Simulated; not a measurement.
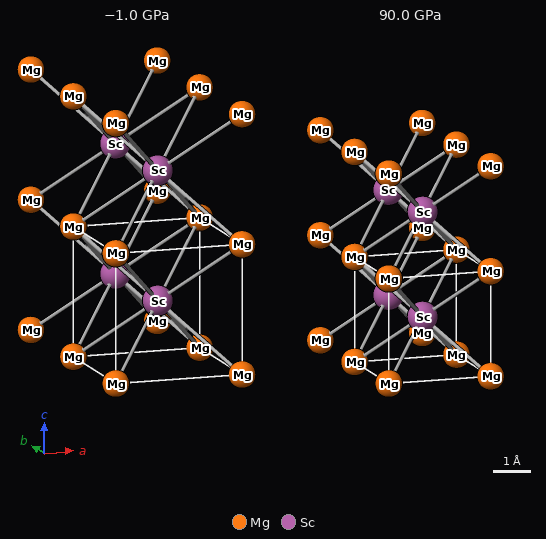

Solid MgSc (set up in Pm-3m), relaxed (cell and atoms) at several target pressures. The picture shows the first and the last member. The picture is a ball-and-stick view of the cell of the calculation, repeated 1 × 2 × 2 with one cell outlined, seen slightly off an axis.

Computed with an electronic-structure code: DFT r2SCAN, scalar-relativistic, plane waves, PAW. Set-up: plane-wave cutoff 500 eV; k-point mesh 12 × 12 × 12 at −1.0 to 25.0, 14 × 14 × 14 at 50.0 and 90.0 GPa; occupations gaussian; smearing width 0.1 eV; no spin polarisation; cell and atoms relaxed; force threshold 0.008 eV/Å.

```json
{"pressure (GPa)": "−1.0", "volume (Å³/atom)": "23.785", "a (Å)": "3.623"}
{"pressure (GPa)": "0.0", "volume (Å³/atom)": "23.296", "a (Å)": "3.598"}
{"pressure (GPa)": "1.0", "volume (Å³/atom)": "22.863", "a (Å)": "3.576"}
{"pressure (GPa)": "4.0", "volume (Å³/atom)": "21.744", "a (Å)": "3.517"}
{"pressure (GPa)": "12.0", "volume (Å³/atom)": "?", "a (Å)": "?"}
{"pressure (GPa)": "25.0", "volume (Å³/atom)": "17.422", "a (Å)": "3.266"}
{"pressure (GPa)": "50.0", "volume (Å³/atom)": "14.814", "a (Å)": "3.094"}
{"pressure (GPa)": "90.0", "volume (Å³/atom)": "12.483", "a (Å)": "2.923"}
```

Estimate the missing row from the others, and compare with the calculation.

Murnaghan's form V = V₀(1 + B′P/B₀)^(−1/B′), with V₀ = 23.296 Å³ from the row at zero pressure, fits the other rows with B₀ = 55.9 GPa and B′ = 2.70 (largest miss 0.077 Å³). At 12.0 GPa it gives 23.296 × (1 + 2.70 × 12.0/55.9)^(−1/2.70) = 19.667 Å³ per atom. The calculation gives 19.654 Å³/atom (a = 3.400 Å). The estimate is 0.013 Å³/atom too high. From the first member to the last: Sc–Sc 3.623 → 2.923 Å, Mg–Sc 3.138 → 2.531 Å.

The whole series:

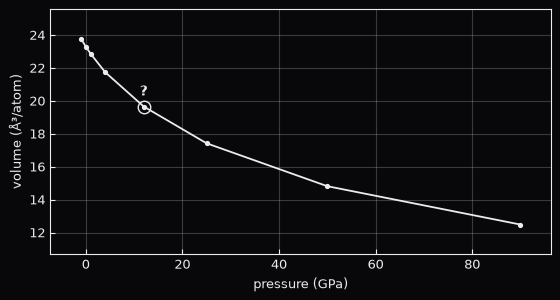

Cost: 8 of the runs behind this (inputs of 2 atoms) took 18 to 38 s of wall time each (median 34 s), on one thread (processor not recorded). Among them: r2SCAN cell relaxation, 28 s. The program was a development build.
